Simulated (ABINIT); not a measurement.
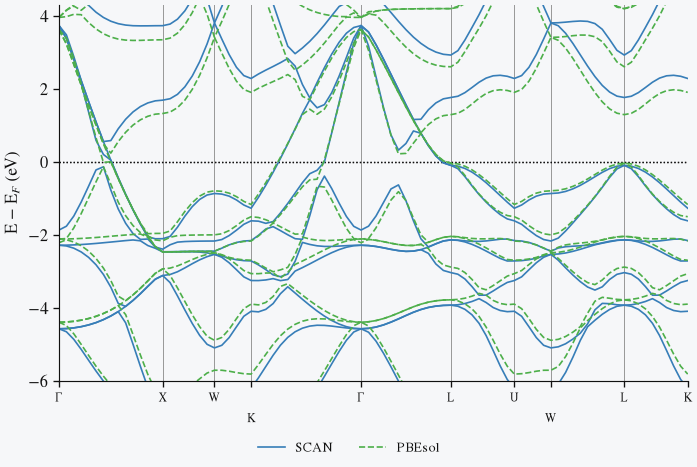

Band structures of fluorite-type IrSn₂, space group Fm-3m, 3 atoms in the primitive cell (cubic a = 6.338 Å), by two methods on the same cell. Each is counted from its own Fermi level.

**What changes from one method to the other?**

Both give a metal. Levels within 1 eV of the Fermi level in either run differ by 0.09 eV on average and by 0.37 eV at most (between Γ and L). Filled levels 1 to 5 eV under it lie 0.12 eV deeper on average in SCAN than in PBEsol.

Settings. SCAN: JTH PAW PBE v2.0, no spin polarisation, no spin-orbit coupling, 7×7×7 k mesh, 707 eV cutoff, Fermi-Dirac smearing of 0.05 eV (ABINIT). PBEsol: JTH PAW PBE v2.0, no spin polarisation, no spin-orbit coupling, 7×7×7 k mesh, 707 eV cutoff, Fermi-Dirac smearing of 0.05 eV (ABINIT 10.8.3 (patched build)).

The PAW data sets were made with another functional. Spin-orbit coupling is left out, which matters for Ir and Sn.

Wall times with 3 atoms in the input: PBEsol band structure, 4.5 min; SCAN band structure, 12 min. They ran on one thread of Arm Neoverse V2. Launch command: `abinit run.abi > log 2>&1`. This isn't a like-for-like benchmark. The hosts were shared with other jobs, which can slow a run.
